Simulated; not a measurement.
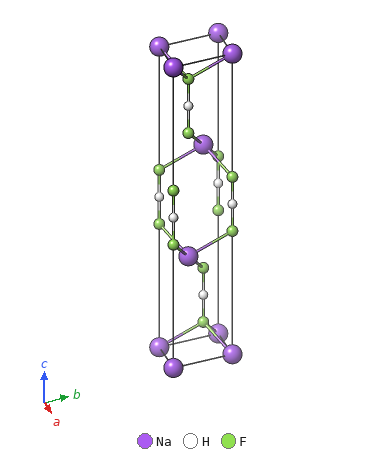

Structure drawing (ball-and-stick), viewed slightly off an axis. One conventional unit cell is outlined, and atoms on its boundary appear in each equivalent place.

> Formula?

NaHF2. The cell holds 3 Na, 3 H, 6 F, counting shared atoms by their share.

> To which lattice type does it belong?

Rhombohedral (trigonal R) lattice; the crystal system is trigonal.

> Determine the space group.

R-3m (No. 166), with Na on 3a, H on 3b and F on 6c.

> Give the prototype.

Delafossite (3R) type.

> Give the coordination environment of H.

Two F in a linear arrangement.

> In how many dimensions do the bonds extend?

With all bonds counted the structure is a three-dimensional framework. Leaving out the bonds to Na, what remains is separate HF2 groups.

It goes back to a structure as deposited in the Crystallography Open Database. The cell was then strained or its atoms displaced on purpose. An electronic-structure calculation with the program was run on it.

At this level of theory the cell isn't at rest (compressed, at 5 GPa and force components up to 1.9 eV/Å), so its distances can differ from those at equilibrium, the more so the softer the solid.

Time and hardware: the PBEsol single point behind this (4 atoms in its input) took 2.2 s (wall time) on one thread (processor not recorded). The program was a development build.
